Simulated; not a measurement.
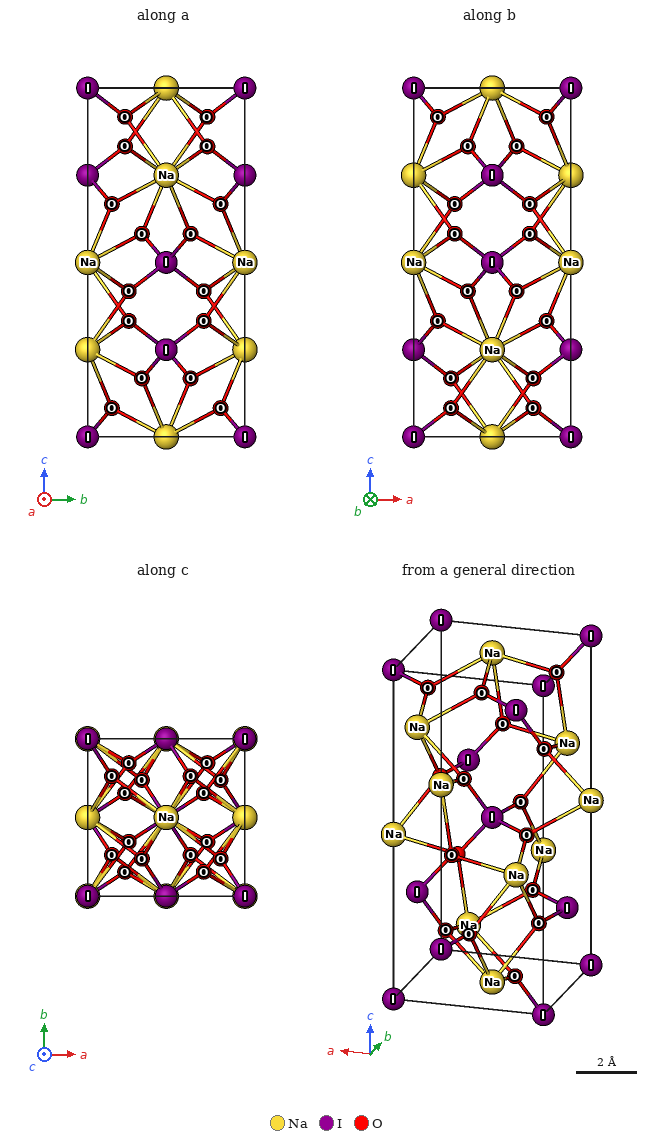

View along the a axis, along the b axis, along the c axis and from a general direction, drawn as a ball-and-stick model. One conventional unit cell is framed, with atoms on its boundary repeated.

Bonding distances used: I–O up to 2.38 Å, Na–O up to 3.02 Å (cut-off distances).

Q: Find the formula by counting the atoms in the cell.

A: NaIO4. The cell holds 4 Na, 4 I, 16 O, counting shared atoms by their share.

Q: Which Bravais lattice does it have?

A: Body-centred tetragonal.

Q: What are the neighbours of I?

A: Four O in a tetrahedral arrangement at about 1.8 Å.

Q: Describe the bonded network.

A: With all bonds counted the structure is a three-dimensional framework. Leaving out the bonds to Na, what remains is separate IO4 groups.

It goes back to a structure listed in the Materials Project. Earlier steps of the study may have refined or changed the cell and positions. It went into a calculation with the program.

Cost: the r2SCAN+rVV10 single point behind this (12 atoms in its input) took 8.9 s of wall time on one NVIDIA H100 GPU, with 2 threads of AMD EPYC 7R13 (Zen 3). The host was shared, and the program was a development build.
